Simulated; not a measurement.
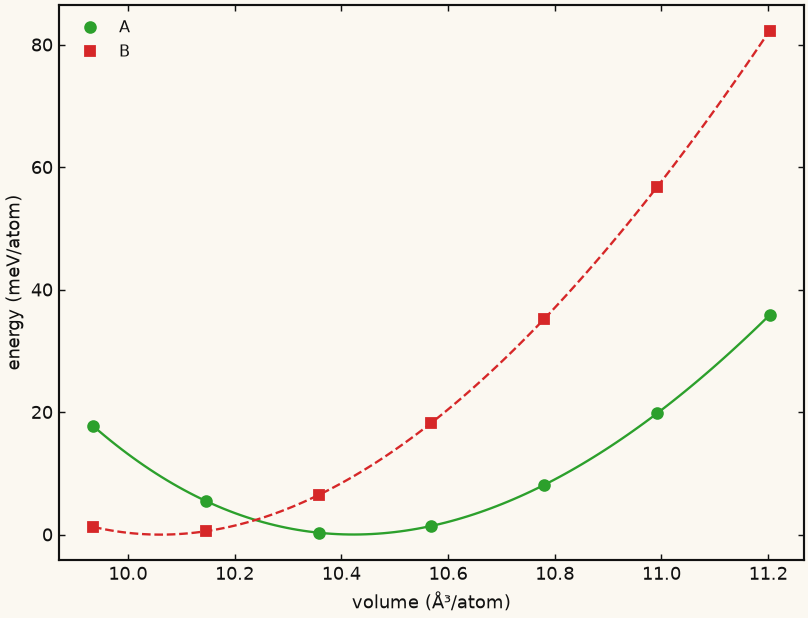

The figure compares two calculations of the energy against volume, each curve from its own zero. The first is for Ni, space group P6_3/mmc (No. 194).

The cell holds 2 atoms.

Computed with an electronic-structure code: all-electron LAPW DFT, collinear spins; energies at scaled volumes of the given cell, shape and fractions fixed, counted from the fit's minimum, third-order Birch-Murnaghan fit. Level: PBEsol, collinear spin.

k mesh 12×12×7; occupations Fermi–Dirac; smearing width 0.05 eV; potentials all electron LAPW, scalar relativistic; program settings basis error eV/atom 0.001.

In the second, the level changes from PBEsol to LDA.

> Which of A and B is the second calculation, and what did the change do?

B. The equilibrium volume falls from 10.42 to 10.06 Å³/atom (−3.5 %) and the bulk modulus rises from 226 to 251 GPa (+11 %).

For both, limits of the calculation: the atomic fractions, and in a volume scan the shape, are frozen while scaling, which makes layered, chain and framework solids too stiff.

V0 and the bulk modulus come from third-order Birch–Murnaghan fits.

Wall-clock times with 2 atoms in the input: PBEsol equation of state, 4.2 min; LDA equation of state, 4.2 min. They ran on 2 threads of AMD EPYC 7R43 (Zen 3). This isn't a like-for-like benchmark. The hosts were shared with other jobs. The program was a development build.
